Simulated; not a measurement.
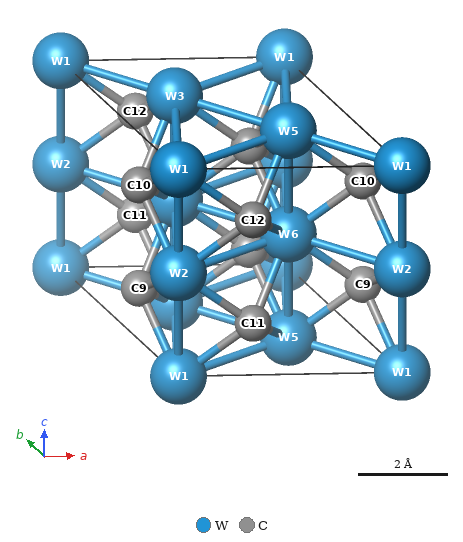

The structure as given in the input (ball-and-stick view of the cell of the calculation, seen at an oblique angle; atoms are numbered from 1 in the order of the input). Near neighbours in the crystal (not all of them lie inside the picture): W has 6 C at 2.21 Å and 8 W at 2.85 to 2.92 Å; C has 6 W at 2.21 Å.

# WC: single-point calculation

The run: single-point calculation of WC (P-6m2, 12 atoms in the cell). Method and program: DFT, PBE, plane waves, PAW, no spin polarisation.

The structure derives from a Materials Project entry. Some settings of this run were made unusual or wrong on purpose. Figures and captions count atoms from 1; the log counts them from 0 in places.

### Input file
```yaml
crystal:
  lattice:
    - [-1.0e-10, -5.0605931652, 0.0]
    - [4.3826022393, 2.5302965826, 0.0]
    - [0.0, 0.0, 5.6942504921]
  atoms:
    - { symbol: W, position: [0.0, 0.0, 0.0] }
    - { symbol: W, position: [0.0, 0.0, 0.5] }
    - { symbol: W, position: [0.3333333333, 0.6666666667, 0.0] }
    - { symbol: W, position: [0.3333333333, 0.6666666667, 0.5] }
    - { symbol: W, position: [0.6666666667, 0.3333333333, 0.0] }
    - { symbol: W, position: [0.6666666667, 0.3333333333, 0.5] }
    - { symbol: C, position: [0.6666666667, 0.6666666667, 0.25] }
    - { symbol: C, position: [0.6666666667, 0.6666666667, 0.75] }
    - { symbol: C, position: [0.0, 0.3333333333, 0.25] }
    - { symbol: C, position: [0.0, 0.3333333333, 0.75] }
    - { symbol: C, position: [0.3333333333, 1.0, 0.25] }
    - { symbol: C, position: [0.3333333333, 1.0, 0.75] }
basis:
  ecutwfc: 420
  xc_grid: 2
kpoints:
  mp_grid: { grid: [6, 6, 5], shift: [0.0, 0.0, 0.0] }
hamiltonian:
  xc: pbe
scf:
  occupations: { method: fixed }
  max_iter: 100
output:
  forces: true
  eigenvalues: true
  stress: true
```

Hardware: 4 threads of Intel Xeon @ 2.50GHz (Skylake/Cascade Lake), 189 GiB of memory available, shared host.

Run as:
```bash
dft run input.yaml --threads 4 --pin off --max-ram 10240MiB --backend cpu --events-out ev --progress --plain --runs-dir out
```

### Log
```
Engine: dft, x86_64-unknown-linux-gnu
Pseudopotentials: kind: paw
Pseudopotential: W, paw, valence charge 14, recommended cutoff 420 eV (normal), W.paw
Pseudopotential: C, paw, valence charge 4, recommended cutoff 420 eV (normal), C.paw
Functional definition: PBE
  parameter kappa = 0.804
  parameter beta = 0.06672455060314922
  exchange = pbe_x(kappa = kappa, mu = beta*pi^2/3)
  correlation = pbe_c(beta = beta)
Crystal: 12 atoms, lattice volume = 126.290 Å³
Basis set: ecut = 420 eV, 2473 PW (Γ), exchange–correlation on 72×72×80 points (8 copies of the dense FFT grid, shifted against one another)
Bands: 66, of which v1, the nominal top of the filled ones, is band 54 counted from 1 (53 counted from 0)
Symmetry: 72 space group operations
Space group: P-6m2 (ITA 187), of the structure as read, at distance tolerance 5.0e-5 Å
k-points: 21 of 180 (time reversal used)
Non-local potential: W, projectors of the file, l = 0: 3, l = 1: 2, l = 2: 2, l = 3: 1
Non-local potential: C, projectors of the file, l = 0: 2, l = 1: 2, l = 2: 1
PAW form: soft (Blöchl's): semilocal exchange-correlation on the pseudo side does not see the compensation charge
PAW one-centre angular grid: W, 590 points (default); XC on 64 Gauss nodes
PAW one-centre angular grid: C, 110 points (default); XC on 64 Gauss nodes
Initial density: superposition of atomic densities (neutral atoms: chi_scale 0, normalization atom), corrected by the library's trained network
Initial wavefunctions: pseudopotential atomic-orbital guess
Functional: x = pbe(κ = 0.804, μ = 0.2195149727645171), c = pbe(β = 0.06672455060314922)
SCF iter   1: F=—  HF=-63816.294126 eV  |F-HF|=—  |Δ(HF+E_count)|=         —  Δρ=7.32e-3  dr2=1.62e-2  ethr=1.77e-3  ⟨swp⟩=4.7  Hψ=4755  notcnv=0  defer=196
preconditioner: auto → Resta (q_TF=auto, 2.658 Å⁻¹)  ε∞=10.4  [insulator: Δε(μ)=0.000 eV  Ē_g=8.369 eV  n_scr=40 (ndim 8)  ℏωp=25.6 eV  f_vac=0.000  ε∞_Penn≈10.4]
SCF iter   2: F=—  HF=-63816.306024 eV  |F-HF|=—  |Δ(HF+E_count)|=   1.19e-2  Δρ=4.14e-3  dr2=5.11e-3  ethr=1.50e-5  ⟨swp⟩=2.6  Hψ=2478  notcnv=0  defer=202
SCF iter   3: F=—  HF=-63816.312225 eV  |F-HF|=—  |Δ(HF+E_count)|=   6.20e-3  Δρ=2.57e-4  dr2=4.67e-5  ethr=4.73e-6  ⟨swp⟩=2.5  Hψ=2145  notcnv=0  defer=202
SCF iter   4: F=—  HF=-63816.312216 eV  |F-HF|=—  |Δ(HF+E_count)|=   9.06e-6  Δρ=7.95e-5  dr2=4.14e-6  ethr=4.32e-8  ⟨swp⟩=2.0  Hψ=1892  notcnv=0  defer=133
SCF iter   5: F=—  HF=-63816.312218 eV  |F-HF|=—  |Δ(HF+E_count)|=   1.53e-6  Δρ=1.73e-5  dr2=1.69e-7  ethr=3.83e-9  ⟨swp⟩=2.0  Hψ=1848  notcnv=0  defer=133
SCF iter   6: F=-63816.312218 eV  HF=-63816.312218 eV  |F-HF|=1.16e-9  |Δ(HF+E_count)|=   1.06e-7  Δρ=3.71e-6  dr2=8.61e-9  ethr=9.26e-11  ⟨swp⟩=11.7  Hψ=5984  notcnv=0
WARN: a fill by count may have filled part of one level: at k-index 0 the highest filled band, 20.874609 eV, and the lowest empty band, 20.874609 eV, stand 2.132e-14 eV apart, within the solve's uncertainty, 3.162e-4 eV. If they are one level, whatever splits it, however little, can move the result. A smearing (`scf.occupations.method` with a `width`) well over the split that the run's distortions make, where the deck can take one, can fill the level evenly. On an open shell (a free atom, a radical) an even fill, a smearing's or one that the run's symmetry operations hold, can lie tenths of an eV above a state that splits the level, and an energy difference taken against it is then off by as much. To look for that state on an open shell, re-run with `crystal.symmetry.detect: false`, without `crystal.symmetry.time_reversal: true` (on a non-collinear deck from a starting moment too), where the deck allows it, and compare the energies; that run can end on one of several states, or fail to converge. If the gap is true, a tighter SCF threshold (`scf.convergence.dr2_threshold`, or `saddle.dr2_threshold`, `phonons.dr2_threshold` by `fd` or `hamiltonian.hubbard.lr.dr2_threshold` where that key governs the SCF) lowers that uncertainty; where it stays it is the eigensolver's: a larger `scf.n_extra_bands` or, on support functions, `scf.eigensolver.kind: davidson` lowers it. See `scf.occupations.method`, Limitations, in the input reference
SCF 1 converged in 6 iterations: F = -63816.312218 eV  dr2 = 8.61e-9
  greatest PAW one-centre occupation: 1.000 electrons in one spin orbital (limit 2), on the W atom at site 5 (counted from 0), in its partial waves of l = 0
```

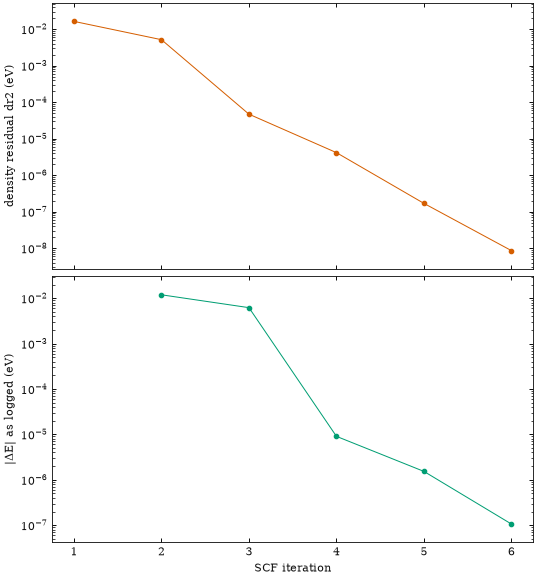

Convergence of the self-consistent field: density residual dr2 and size of the energy change against the SCF iteration. The residual falls at every step.

```
SCF converged after 6 iterations
Free energy (F): -63816.312218 eV
Harris-Foulkes:  -63816.312218 eV  (|F-HF|=1.16e-9)
Internal energy: -63816.312218 eV  (E = F + TS)
E sigma→0 (E₀):  -63816.312218 eV
Fermi energy:    20.874609 eV
--- Per-component energies (eV) ---
  E_band       = -385.277186
  E_kinetic    = 3244.488473
  E_local      = -4049.081105  (includes V_loc(G=0)·N_el)
  E_nonlocal   = 151.789578
  E_hartree    = 1426.416187
  E_xc         = -1897.161863
  E_vxc        = -1799.799720  (∫ρ·V_xc dr)
  E_paw        = -51966.222769  (= ΣΔE_a)
  E_vpaw       = -785.504382  (= ΣTr[D̂ρ^β])
  E_aug_tail   = -0.000336  (compensation charges beyond the density's cutoff)
  E_ewald      = -10726.540384
  E_smearing   = -0.000000  (= −TS)
  E_closure    = 0.000000  (closes the sum)
  Σ components = -63816.312218   (vs F -63816.312218, Δ=0.00e0)
--- Forces (eV/Å), atoms counted from 1 ---
  atom   1  W     -0.00000000    -0.00000000    -0.00000000
  atom   2  W     -0.00000000    -0.00000000     0.00000000
  atom   3  W     -0.00000000    -0.00000000    -0.00000000
  atom   4  W     -0.00000000     0.00000000    -0.00000000
  atom   5  W     -0.00000000    -0.00000000     0.00000000
  atom   6  W     -0.00000000    -0.00000000     0.00000000
  atom   7  C     -0.00000000    -0.00000000    -0.00000000
  atom   8  C     -0.00000000    -0.00000000     0.00000000
  atom   9  C      0.00000000    -0.00000000    -0.00000000
  atom  10  C      0.00000000    -0.00000000    -0.00000000
  atom  11  C      0.00000000    -0.00000000    -0.00000000
  atom  12  C     -0.00000000    -0.00000000    -0.00000000
  max |Σ_I F_I| component: 7.02e-17 eV/Å
--- Stress (GPa, compression-positive) ---
        0.234617      -0.000000      -0.000000
       -0.000000       0.234617      -0.000000
        0.000000       0.000000       0.407796
  P = ⅓ Tr σ = 0.2923 GPa (2.923 kbar)
--- Band table (eV; the first three rows and the last of 21) ---
  k-point 0: bands = ["-53.7228", "-53.6839", "-53.6615", "-53.6615", "-53.6239", "-53.6239", "-18.4460", "-18.2643", "-18.2643", "-18.2094", "-18.2094", "-18.1588", "-18.1588", "-18.1119", "-18.1119", "-18.0639", "-18.0639", "-17.7333", "-17.6433", "-17.6433", "-17.6151", "-17.6151", "-17.5786", "-17.5786", "5.9154", "9.3793", "9.3793", "9.8625", "9.9311", "9.9311", "11.7012", "13.1550", "13.1550", "13.7603", "13.7603", "14.9028", "14.9028", "15.7523", "15.7523", "16.0168", "16.8670", "16.8670", "16.9579", "16.9579", "18.2545", "18.2545", "18.6394", "18.6394", "19.6101", "19.6101", "19.6751", "19.6751", "20.3492", "20.8746", "20.8746", "21.2143", "21.2143", "22.2514", "22.2514", "23.4125", "23.4125", "23.4147", "23.4147", "23.8729", "24.5637", "24.5637"]
  k-point 1: bands = ["-53.7191", "-53.6876", "-53.6579", "-53.6579", "-53.6275", "-53.6275", "-18.3811", "-18.2048", "-18.2048", "-18.2002", "-18.2002", "-18.1498", "-18.1498", "-18.1213", "-18.1213", "-18.0731", "-18.0731", "-17.8047", "-17.6797", "-17.6797", "-17.6372", "-17.6372", "-17.5849", "-17.5849", "6.1543", "9.0402", "9.4429", "9.4429", "9.8900", "9.8900", "12.6136", "13.3562", "13.3562", "14.1348", "14.1348", "15.0090", "15.0090", "15.4520", "15.4520", "15.8800", "16.5493", "16.5493", "17.0669", "17.0669", "18.0296", "18.0296", "18.1385", "18.1385", "19.5629", "19.5629", "19.8223", "19.8223", "19.9578", "19.9578", "20.3310", "22.4053", "22.4053", "22.6608", "22.6608", "22.7040", "22.7040", "23.2099", "23.8955", "23.8955", "24.2346", "24.2346"]
  k-point 2: bands = ["-53.7094", "-53.6973", "-53.6485", "-53.6485", "-53.6369", "-53.6369", "-18.2081", "-18.1760", "-18.1760", "-18.1458", "-18.1458", "-18.1263", "-18.1263", "-18.0970", "-18.0970", "-18.0465", "-18.0465", "-17.9881", "-17.8461", "-17.8461", "-17.6211", "-17.6211", "-17.6011", "-17.6011", "6.8310", "7.8437", "9.5992", "9.5992", "9.7704", "9.7704", "13.9218", "13.9218", "14.0348", "14.7165", "14.7165", "15.1783", "15.1783", "15.2436", "15.3438", "15.3438", "15.9065", "15.9065", "16.6372", "16.6372", "17.3713", "17.3713", "17.7876", "17.7876", "19.4793", "19.4793", "19.5236", "19.5236", "20.4035", "20.4035", "20.7135", "21.4238", "21.4238", "21.8318", "22.8520", "22.8520", "23.5268", "23.5268", "24.6602", "24.6602", "24.9536", "24.9536"]
  k-point 20: bands = ["-53.6689", "-53.6689", "-53.6689", "-53.6571", "-53.6571", "-53.6571", "-18.1958", "-18.1958", "-18.1958", "-18.1674", "-18.1674", "-18.1674", "-18.0982", "-18.0982", "-18.0982", "-17.8931", "-17.8931", "-17.8931", "-17.7545", "-17.7545", "-17.7545", "-17.7318", "-17.7318", "-17.7318", "8.6320", "8.6320", "8.6320", "8.9697", "8.9697", "8.9697", "13.8617", "13.8617", "13.8617", "14.0372", "14.0372", "14.0372", "16.3178", "16.3178", "16.3178", "16.3907", "16.3907", "16.3907", "17.1705", "17.1705", "17.1705", "17.9589", "17.9589", "17.9589", "18.3670", "18.3670", "18.3670", "18.8592", "18.8592", "18.8592", "22.4015", "22.4015", "22.4015", "22.5472", "22.5472", "22.5472", "23.6962", "23.6962", "23.6962", "23.8901", "23.8901", "23.8901"]
```

### Outcome

- outcome: converged
- space group (tolerance 0.01 Å): P-6m2 (187)
- electrons treated: 108
- free energy: −63816.3122 eV
- Fermi energy: 20.875 eV
- gap on the k-point mesh: none (metallic)
- pressure: 0.29 GPa
- largest force (length of the vector): under 0.001 eV/Å
- wall time: 21 s (CPU time 29 s)
- peak memory: 0.54 GiB

### Diagnosis

The input was spoiled on purpose: fixed occupations whatever the gap (`scf.occupations`). Fixed occupations are valid only where a gap stays open. The run converged all the same; its numbers are those of the faulty input and shouldn't be used. Notes on the run: filled and empty bands overlap.
